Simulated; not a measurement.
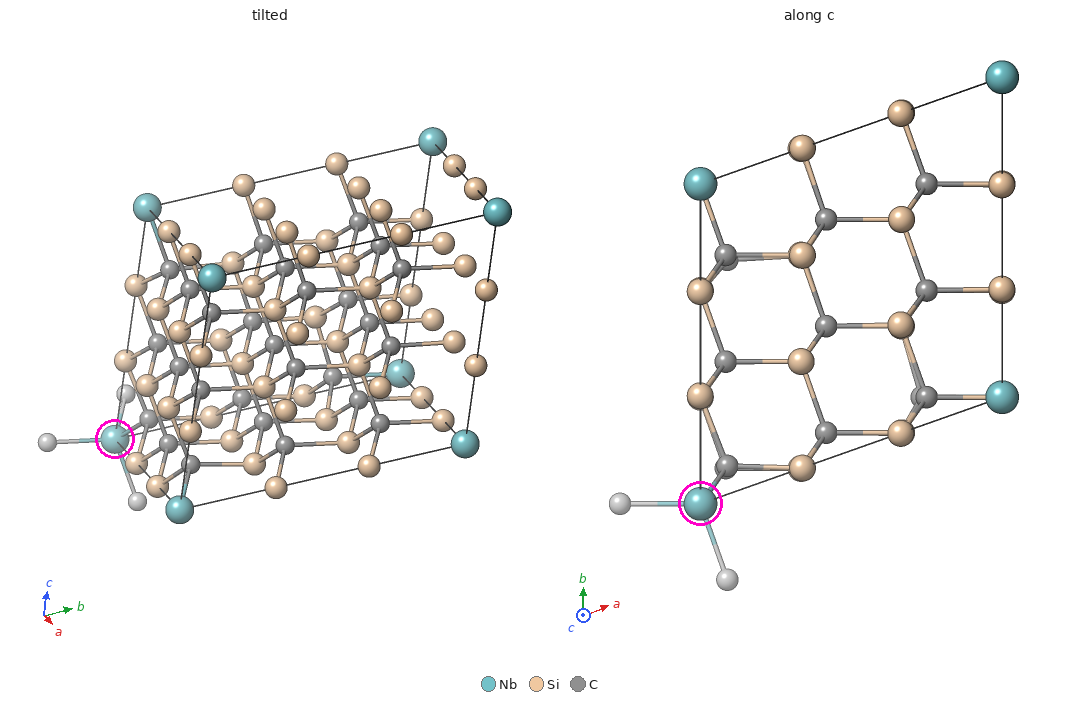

Crystal structure, ball-and-stick style, seen slightly off an axis and along the c axis. The edges of the simulation cell are marked. The neighbours of the ringed atom that lie outside the box are added in fainter colours.

The cell is given by a = 9.24 Å, b = 9.24 Å, c = 9.24 Å, α = 60.00°, β = 60.00°, γ = 60.00°.

Pairs joined by sticks: C–Nb up to 3.12 Å, C–Si up to 2.17 Å (cut-off distances).

The composition is NbSi26C27.

What kind of lattice is this?

Answer. Face-centred cubic.

Describe the circled atom and its bonds.

Answer. It is the only niobium atom in the cell, bonded to four C in a tetrahedral arrangement at about 2.0 Å.

Give the coordination environment of Si.

Answer. Each Si has four C in a tetrahedral arrangement at about 1.9 Å.

Describe the connectivity.

Answer. The bonds build a three-dimensional framework.

The cell started as a structure as deposited in the Crystallography Open Database, repeated into a supercell with a point defect put in. The atoms were relaxed in a fixed cell with DFT, PBE, plane-wave PAW, scalar-relativistic.

At this level of theory the cell isn't at rest (compressed, at 8 GPa), so its distances can differ from those at equilibrium, the more so the softer the solid.

Cost: the run behind this (54 atoms in its input) took 2.4 min of wall time on one thread of Arm Neoverse V2, with a peak memory of 1.1 GiB. The command was `dft run input.yaml --threads 1 --pin off --max-ram 3072MiB --backend cpu --events-out ev --progress --plain --runs-dir out`. The host was shared, and the program was a development build.
